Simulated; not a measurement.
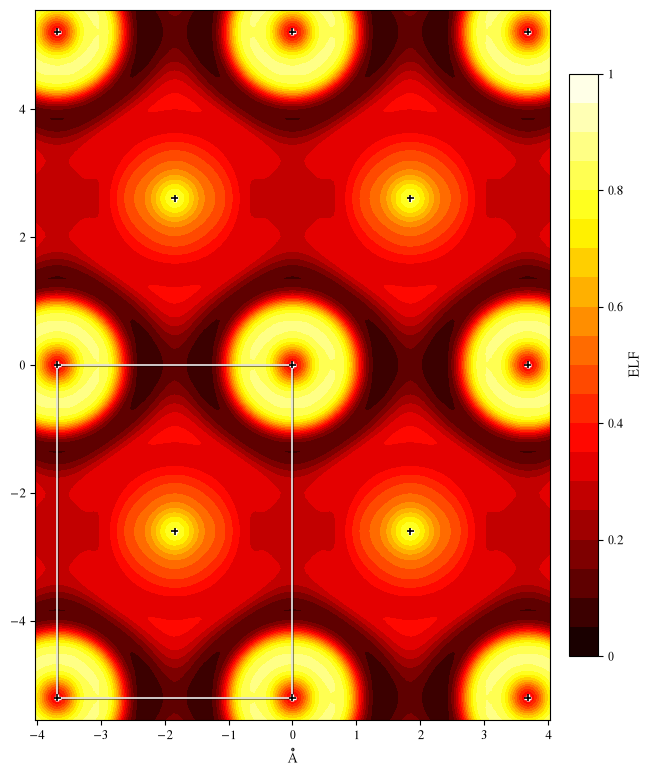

The electron localisation function on a plane through atoms (crosses mark nuclei in the plane).

Theory: DFT, LDA, PAW with the program's default frozen-core files, scalar-relativistic.

Candidates:
A. YHg, a = 3.68 Å, b = 3.68 Å, c = 3.68 Å, α = 90.00°, β = 90.00°, γ = 90.00°. Space group Pm-3m; computed pressure about −3 GPa in this cell; computed without spin polarisation.
B. NaVS2, a = 3.60 Å, b = 3.60 Å, c = 19.38 Å, α = 90.00°, β = 90.00°, γ = 120.00°. Space group R-3m; a cell that goes back to a database of computed crystals (as listed there, or changed since), not necessarily the ambient phase; not relaxed (largest force 0.5 eV/Å); computed pressure about −6 GPa in this cell; spin-polarised.

### Which candidate gave the map?

Candidate A: YHg on the (11̄0) plane of the conventional cell, which holds Y and Hg. Y–Hg (3.19 Å): the ELF is about 0.25 at the midpoint (no localised pair shows between them).

Of two timed runs behind this (inputs of 2 to 4 atoms), the shorter needed 1.5 s of wall time and the longer 20 s, on 1 to 2 threads of AMD EPYC 9R45 (Zen 5) or Intel Xeon Platinum 8175M (Skylake/Cascade Lake). The hosts were shared with other jobs. The program was a development build.
